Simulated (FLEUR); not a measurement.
# Energy of BaTe along an even scaling of the cell

System: BaTe (Fm-3m, 2 atoms in the cell).
Method: Kohn-Sham DFT of a periodic cell, PBEsol, all-electron, no spin polarisation (FLEUR MaX-R8.1 (later development tree)).

The 7 runs differ only in the geometry, by an even scaling of the cell at fixed fractional positions. The structure derives from an entry of the Crystallography Open Database.

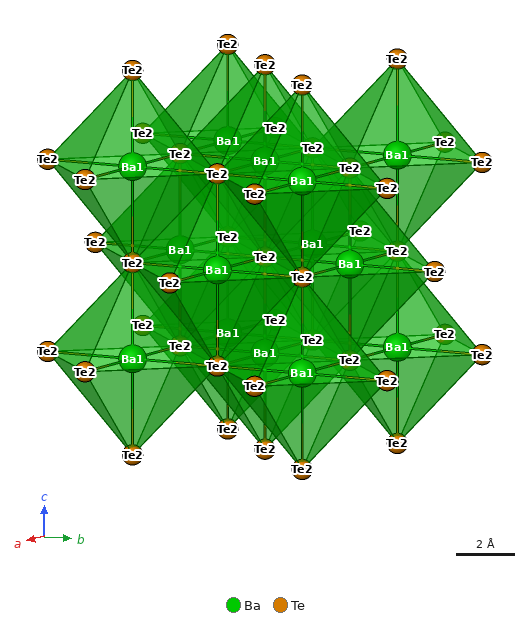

Figure 1. The structure of run 4 (polyhedral view of the cell 4 times as large as that of the calculation, set on its symmetry axes, seen at an oblique angle; polyhedra are completed across the faces of the cell; atoms are numbered from 1 in the order of the input).

**Input of run 4**
```
<?xml version="1.0" encoding="UTF-8" standalone="no"?>
<fleurInput fleurInputVersion="0.39">
   <comment>
      BaTe                                                                                                
   </comment>
   <calculationSetup>
      <cutoffs Kmax="4.1" Gmax="12.7" GmaxXC="12.7" numbands="0"/>
      <scfLoop itmax="60" minDistance="0.00001" maxIterBroyd="15" imix="Anderson" alpha="0.05" precondParam="0.0" spinf="2.0" sdNocoIR="T"/>
      <coreElectrons ctail="T" frcor="F" kcrel="0" coretail_lmax="0"/>
      <xcFunctional name="PBEs" relativisticCorrections="F"/>
      <magnetism jspins="1"/>
      <soc l_soc="F" theta="0.0" phi="0.0" spav="F"/>
      <expertModes spex="0" secvar="F"/>
      <geometryOptimization l_f="F" forcealpha="1.0" forcemix="BFGS" epsdisp="0.00001" epsforce="0.00001"/>
      <ldaU l_linMix="F" mixParam="0.05" spinf="1.0"/>
   </calculationSetup>
   <cell>
      <bzIntegration valenceElectrons="42.0" mode="hist" fermiSmearingEnergy="0.00183747">
         <kPointListSelection listName="default-1"/>
         <!-- k-points included here -->
         <xi:include xmlns:xi="http://www.w3.org/2001/XInclude" href="kpts.xml"> </xi:include>
      </bzIntegration>
      <!-- symmetry operations included here -->
      <xi:include xmlns:xi="http://www.w3.org/2001/XInclude" href="sym.xml"> </xi:include>
      <bulkLattice scale="1.0">
         <bravaisMatrix>
            <row-1>    0.0000000000000000     6.4439660848860001     6.4439660848860001</row-1>
            <row-2>    6.4439660848860001     0.0000000000000000     6.4439660848860001</row-2>
            <row-3>    6.4439660848860001     6.4439660848860001     0.0000000000000000</row-3>
         </bravaisMatrix>
      </bulkLattice>
   </cell>
   <atomSpecies>
      <species name="Barium (Ba)" element="Ba" atomicNumber="56">
         <mtSphere radius="2.66" gridPoints="879" logIncrement="0.015"/>
         <atomicCutoffs lmax="10" lnonsphr="10"/>
         <electronConfig flipSpins="F">
            <coreConfig>(1s1/2) (2s1/2) (2p1/2) (2p3/2) (3s1/2) (3p1/2) (3p3/2) (4s1/2) (3d3/2) (3d5/2) (4p1/2) (4p3/2)</coreConfig>
            <valenceConfig>(5s1/2) (4d3/2) (4d5/2) (5p1/2) (5p3/2) (6s1/2)</valenceConfig>
         </electronConfig>
         <energyParameters s="6" p="5" d="4" f="4"/>
         <lo type="SCLO" l="0" n="5" eDeriv="0"/>
         <lo type="HELO" l="1" n="6" eDeriv="0"/>
         <lo type="HELO" l="1" n="6" eDeriv="1"/>
         <lo type="HELO" l="2" n="5" eDeriv="0"/>
         <lo type="HELO" l="2" n="5" eDeriv="1"/>
         <lo type="SCLO" l="3" n="4" eDeriv="2"/>
      </species>
      <species name="Tellurium (Te)" element="Te" atomicNumber="52">
         <mtSphere radius="2.66" gridPoints="879" logIncrement="0.015"/>
         <atomicCutoffs lmax="10" lnonsphr="10"/>
         <electronConfig flipSpins="F">
            <coreConfig>(1s1/2) (2s1/2) (2p1/2) (2p3/2) (3s1/2) (3p1/2) (3p3/2) (4s1/2) (3d3/2) (3d5/2)</coreConfig>
            <valenceConfig>(4p1/2) (4p3/2) (5s1/2) (4d3/2) (4d5/2) (5p1/2) (5p3/2)</valenceConfig>
            <stateOccupation state="(5p1/2)" spinUp="0.666667" spinDown="0.666667"/>
            <stateOccupation state="(5p3/2)" spinUp="1.333333" spinDown="1.333333"/>
         </electronConfig>
         <energyParameters s="5" p="5" d="5" f="4"/>
         <lo type="SCLO" l="1" n="4" eDeriv="0"/>
         <lo type="SCLO" l="1" n="4" eDeriv="1"/>
         <lo type="SCLO" l="2" n="4" eDeriv="0"/>
         <lo type="SCLO" l="2" n="4" eDeriv="1"/>
         <lo type="SCLO" l="0" n="5" eDeriv="2"/>
         <lo type="SCLO" l="3" n="4" eDeriv="2"/>
      </species>
   </atomSpecies>
   <atomGroups>
      <atomGroup species="Barium (Ba)">
         <relPos label="                   1">.0000000000 .0000000000 .0000000000</relPos>
         <force calculate="T" relaxXYZ="TTT"/>
      </atomGroup>
      <atomGroup species="Tellurium (Te)">
         <relPos label="                   2">1.000/2.000 1.000/2.000 1.000/2.000</relPos>
         <force calculate="T" relaxXYZ="TTT"/>
      </atomGroup>
   </atomGroups>
   <output dos="F" band="F" slice="F">
      <checks vchk="F" cdinf="F"/>
      <bandDOS minEnergy="-.5*Htr" maxEnergy="0.5*Htr" sigma="0.015" storeEVData="T"/>
      <vacuumDOS vacdos="F" integ="F" star="F" nstars="0" locx1="0.0" locy1="0.0" locx2="0.0" locy2="0.0" nstm="0" tworkf="0.0"/>
      <unfoldingBand unfoldBand="F" supercellX="1" supercellY="1" supercellZ="1"/>
      <plotting iplot="0" polar="F">
         <plot TwoD="T" vec1="  1.0  0.0  0.0" vec2="  0.0  1.0  0.0" vec3="  0.0  0.0  1.0" zero="  0.0  0.0  0.0" file="plot"/>
      </plotting>
      <chargeDensitySlicing numkpt="0" minEigenval="0.0" maxEigenval="0.0" nnne="0" pallst="F"/>
      <specialOutput eonly="F"/>
      <moessbauerParams electricFieldGradient="T" isomerShift="T" coreHyperfine="T" valenceHyperfine="T"/>
      <magneticCircularDichroism mcd="F" energyLo="-10.0" energyUp="0.0"/>
   </output>
  <!-- We include the file relax.xml here to enable relaxations (see documentation) -->
  <xi:include xmlns:xi="http://www.w3.org/2001/XInclude" href="relax.xml"> <xi:fallback/> </xi:include>
</fleurInput>
```

Command:
```bash
inpgen -f crystal.txt -profile fastHighL; fleur_MPI
```

Lattice vectors (Å) and fractional positions of run 4:
```
   0.000000    3.410000    3.410000
   3.410000    0.000000    3.410000
   3.410000    3.410000    0.000000
Ba  0.000000  0.000000  0.000000
Te  0.500000  0.500000  0.500000
```

Run 2 has the same physical settings and fractional positions; its lattice vectors (Å) are:
```
   0.000000    3.363913    3.363913
   3.363913    0.000000    3.363913
   3.363913    3.363913    0.000000
```

**Results, with one run withheld**

```csv
run,volume per atom (Å³),"free energy per atom, from the lowest run given (meV)",gap on the mesh (eV)
1,37.273,60.98,1.23
2,38.066,?,?
3,38.859,23.96,1.34
4,39.652,12.36,1.39
5,40.445,4.76,1.44
6,41.238,0.75,1.48
7,42.031,0.00,1.52
```

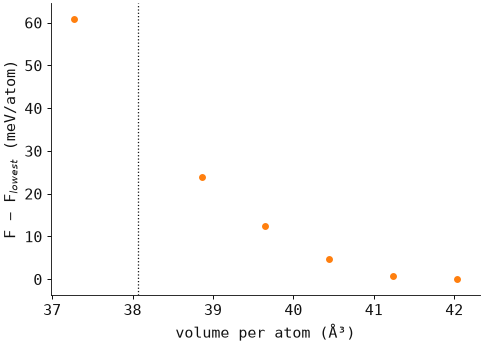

Figure 2. Free energy per atom of the runs given; the dotted line marks run 2.

Estimate the energy of run 2 from the others.

A cubic polynomial in V^(−2/3) (the Birch–Murnaghan form), fitted to the 6 runs given, misses them by under 0.01 meV per atom. With x = V^(−2/3) − 0.08569 Å⁻², it reads F = 9.9294 + 7453 x + 1.3947e+06 x² + 3.6861e+06 x³ (meV per atom). At run 2 it gives 40.00 meV per atom, and the run itself gives 40.01. The fit has its minimum at 41.828 Å³ per atom, where V d²F/dV² gives 32 GPa: the bulk modulus at this level, since symmetry fixes the shape and the positions. The gap on the mesh goes, without turning, from 1.23 eV in run 1 to 1.52 eV in run 7; run 2 has 1.29 eV. These are gaps of this functional on this mesh, which can miss the band edges; they aren't the measured gap.

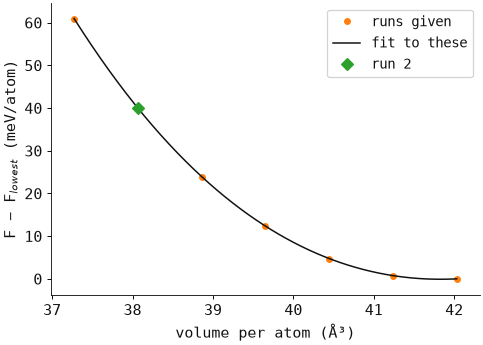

Figure 3. The fit and the withheld run.

**Output (run 2)**
```
Welcome to FLEUR        (www.flapw.de)
      MaX-Release 8.1          (www.max-centre.eu)

 ========== k-point set info ==========
 Selected k-point list: default-1
 k-point list type: mesh
 7 x 7 x 7
 Number of k points: 20

 ------------Calculation Setup---------------------------
 Number of MPI-tasks      :            1
 Number of PE/node        :            1
 Number of OMP-threads    :            1
 Most efficient MPI parallelization for:
           1           2           4           5          10          20
 Additional eigenvalue parallelization possible
 Number of basis functions:          696
 Approximate size of matrices (H+S) per k-point:         0.007 GB
 --------------------------------------------------------

 Iteration:     1   Distance:       4.41213348 me/bohr^3

 Iteration:     2   Distance:       4.14950889 me/bohr^3

 Iteration:     3   Distance:       1.36017743 me/bohr^3

 Iteration:     4   Distance:       0.56107041 me/bohr^3

 Iteration:     5   Distance:       0.49404400 me/bohr^3

 Iteration:     6   Distance:       0.06633666 me/bohr^3

 Iteration:     7   Distance:       0.05438408 me/bohr^3

 Iteration:     8   Distance:       0.00992177 me/bohr^3

 Iteration:     9   Distance:       0.00641611 me/bohr^3

 Iteration:    10   Distance:       0.00363198 me/bohr^3

 Iteration:    11   Distance:       0.00041161 me/bohr^3

 Iteration:    12   Distance:       0.00016982 me/bohr^3

 Iteration:    13   Distance:       0.00004778 me/bohr^3

 Iteration:    14   Distance:       0.00000358 me/bohr^3

 ********************************************************************
 Run finished successfully
 Stop message:
   all done
 ********************************************************************
```

Wall-clock times with 2 atoms in the input: PBEsol equation of state (6 runs), 62 to 72 s each; PBEsol single point, 68 s. They ran on one thread of Arm Neoverse V1. This isn't a like-for-like benchmark. The hosts were shared, so the times are rough.
